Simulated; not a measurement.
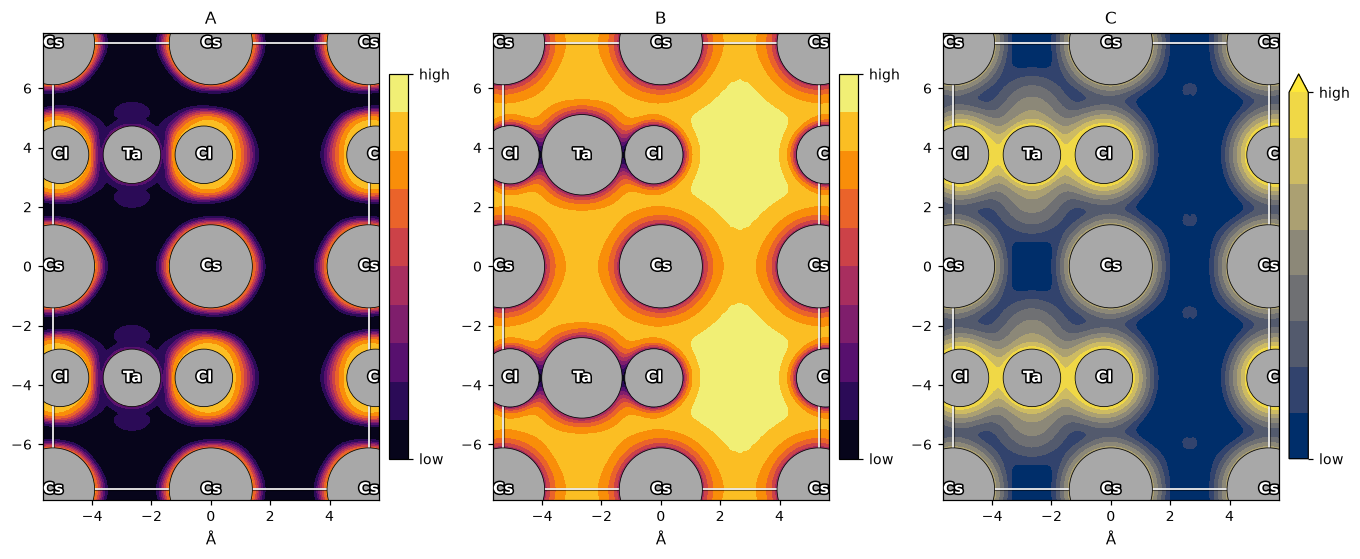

Cs₂TaCl₆: 3 fields on the (110) plane of the conventional cell, with unlabelled colour scales. Grey discs cover the atomic cores.

Space group Fm-3m; computed without spin polarisation.

These are results of an electronic-structure code, DFT PBE, scalar-relativistic, plane waves, PAW, not measurements.

**The panels show electron localisation function, electrostatic potential energy of an electron and valence pseudo-density in some order. Assign them.**

Panel A: electron localisation function. Panel B: electrostatic potential energy of an electron (low next to the atoms, rising into the space between them). Panel C: valence pseudo-density. From the grid: Cs–Cl (3.77 Å): the density is about 0.04 e/Å³ at the midpoint; the ELF is about 0 at the midpoint; no localised pair shows between them.

The PBE cell relaxation behind this (9 atoms in its input) took 48 s (wall time) on 2 threads of Arm Neoverse V1. The host was shared, and the program was a development build.
